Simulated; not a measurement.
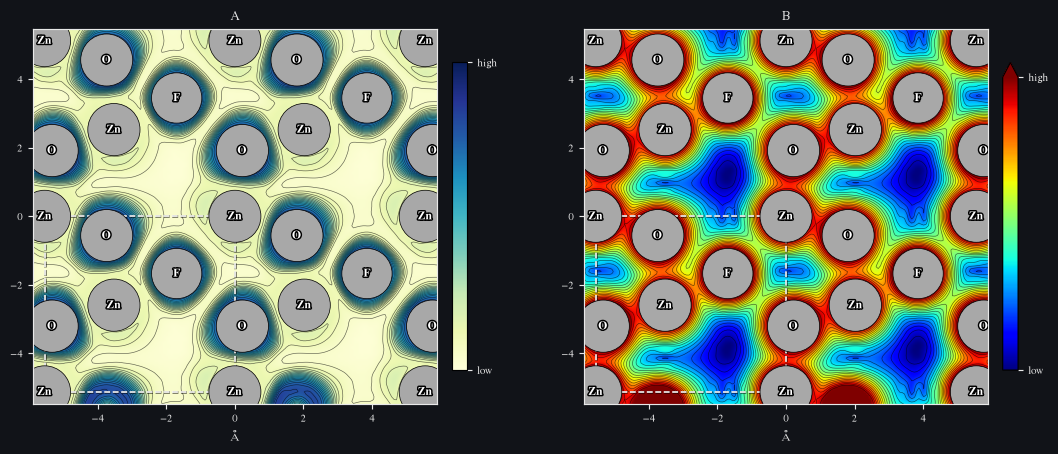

Zn8O8F (cell with a defect): 2 fields on the (100) plane of the calculation cell, with unlabelled colour scales. Grey discs cover the atomic cores.

PAW files of the earlier set (soft_1); the program warned that a starting moment wasn't kept; spin-polarised, but the moments vanished.

These are results of DFT PBE, scalar-relativistic, plane waves, PAW, not measurements.

### The panels show electron localisation function and valence pseudo-density in some order. Assign them.

Panel A: electron localisation function. Panel B: valence pseudo-density. From the grid: Zn–O (1.90 Å): ρ at the midpoint is about 0.72 e/Å³; the ELF peaks at about 0.85 in the valence shell of O, 0.6 Å from its nucleus, and is about 0.25 at the midpoint: no localised pair shows between them. Zn–F (2.05 Å): ρ at the midpoint is about 0.43 e/Å³; the ELF peaks at about 0.80 in the valence shell of F, 0.6 Å from its nucleus, and is about 0.10 at the midpoint; no localised pair shows between them.

Time and hardware: the PBE relaxation behind this (17 atoms in its input) took 2.3 min (wall time) on 2 threads of Arm Neoverse V2, with a peak memory of 0.63 GiB. The host was shared with other jobs. The program was a development build.
